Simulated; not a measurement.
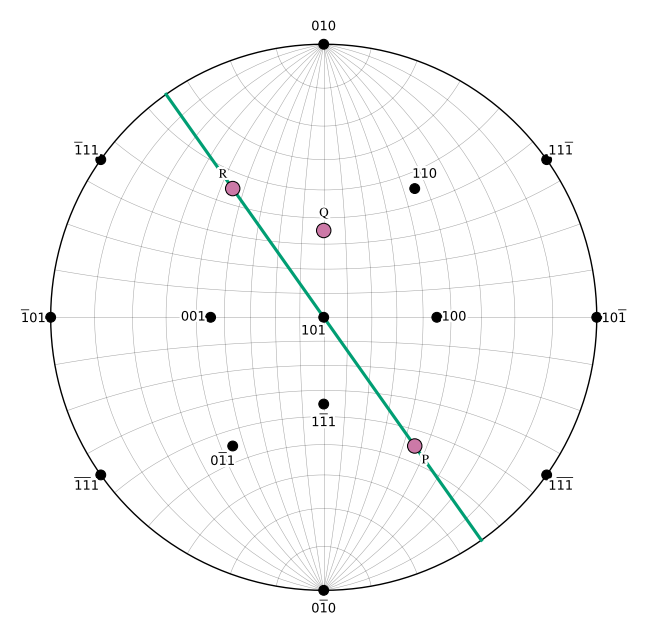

For TiB, the end point of a relaxation with DFT PBEsol, scalar-relativistic, plane waves, PAW: stereographic projection of plane normals (upper hemisphere) centred on (1 0 1). Symmetry computed with spglib at a tolerance of 0.002 Å; standard conventional cell.

a = 4.907 Å, b = 4.907 Å, c = 4.907 Å, α = 90.00°, β = 90.00°, γ = 90.00°.

Index the poles marked P, Q, R.

P is (1 −1 0), 60.0° from the centre; Q is (1 1 1), 35.3° from the centre; R is (0 1 1), 60.0° from the centre.

Which zone does the coloured great circle trace?

The zone [1 1 −1]: its poles satisfy h + k − l = 0.

What is the angle between the normals of (−1 0 1) and (0 1 1), and what are their d_hkl = 1/|g|?

60.0°; d = 3.470 Å and 3.470 Å.

Cost: a run of the PBEsol cell relaxation behind this (2 atoms in its input) took 7.1 s (wall time) on one thread of Arm Neoverse V2, with a peak memory of 0.35 GiB. The host was shared, so the time is rough. The program was a development build.
